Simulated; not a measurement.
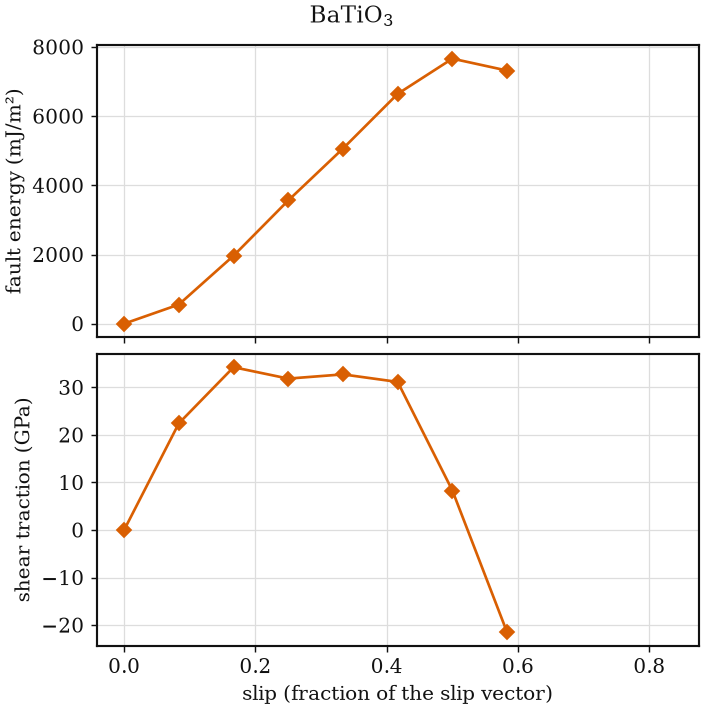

The picture above shows the fault energy and shear traction against slip for BaTiO₃, space group R3m (No. 160).

The given structure:
```xyz
15
Lattice="2.8401 -1.6397 -2.3314 0.0000 3.2794 -2.3314 8.5202 4.9191 6.9943" Properties=species:S:1:pos:R:3 pbc="T T T"
Ba   10.6607    6.1550    1.7767
Ba    4.9806    2.8756   -2.8862
Ba    7.8207    4.5153   -0.5548
Ti    2.1405    1.2358   -1.6263
Ti    4.9806    2.8756    0.7051
Ti    7.8207    4.5153    3.0366
O     2.1405   -0.3724   -0.6683
O     4.9806    1.2673    1.6632
O     7.8207    2.9070    3.9946
O     0.7478    2.0400   -0.6683
O     3.5878    3.6797    1.6632
O     6.4279    5.3194    3.9946
O     3.5333    2.0400   -0.6683
O     6.3734    3.6797    1.6632
O     9.2134    5.3194    3.9946
```

How it was computed, with an electronic-structure code: rigid slide of a crystal across a plane by tilting cell vector c, one fault a cell, unrelaxed, by plane-wave density functional theory with PAW datasets, free energies less that of the undisturbed cell; scalar-relativistic. Level: r2SCAN, no spin polarisation.

- wave cutoff: 500 eV
- k mesh: 6×6×2
- occupations: Gaussian
- smearing width: 0.05 eV
- k shift: (0, 0, 0) (mesh steps)
- start: relaxed
- height of the cut: 0 (fraction of cell vector c)
- slip vector: (1, 1) (multiples of cell vectors a and b)

The points at slip 0.6667, 0.7500 and 0.8333 are left out of the plot. What values does the calculation give there?

```
slip (fraction of the slip vector)  fault energy (mJ/m²)  shear traction (GPa)
                            0.6667                5889.2                -35.51
                            0.7500                4099.1                -39.68
                            0.8333                2168.1                -39.79
```

Caveats: atoms far too close at some points of the scan.

Time and hardware: 11 of the runs behind this (r2SCAN single point; inputs of 15 atoms) took 18 to 25 s of wall time each (median 19 s), on 2 threads of Intel Xeon 6975P-C (Granite Rapids). Launch command: `dft run input.yaml --threads 2 --pin off --max-ram 5120MiB --backend cpu --events-out ev --progress --plain --runs-dir out`. The hosts were shared with other jobs. The program was a development build.
